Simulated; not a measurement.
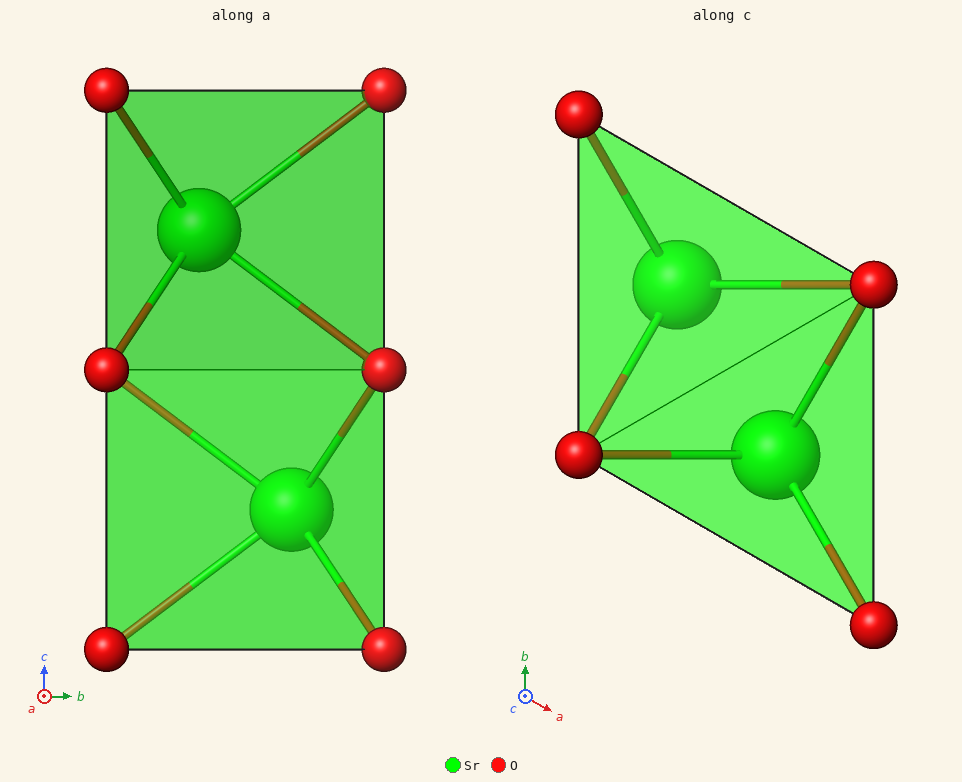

The image is a polyhedral drawing of a crystal, viewed along the a axis and along the c axis. The lines enclose the conventional unit cell; boundary atoms appear with their images.

SrO, space group P6_3/mmc (No. 194), a = 3.58 Å, b = 3.58 Å, c = 6.24 Å, α = 90.00°, β = 90.00°, γ = 120.00°.

Computational set-up: unnamed code, DFT r2SCAN, scalar-relativistic, plane waves, PAW, a plane-wave cutoff of 500 eV, k-grid 9×9×4, Gaussian smearing of 0.02 eV, no spin polarisation.

Question: Does it come out as a metal, or with a gap?

Answer: An insulator at this level, with a gap of 3.52 eV, indirect; the smallest direct gap is 3.54 eV.

The initial geometry was a structure listed in the Materials Project. Earlier steps of the study may have refined or changed the cell and positions. An electronic-structure calculation with the program was run on it.

The run behind this (4 atoms in its input, 3 SCF iterations) needed 14 s on one thread of Arm Neoverse V1. The host was shared, so the time is rough. The program was a development build.
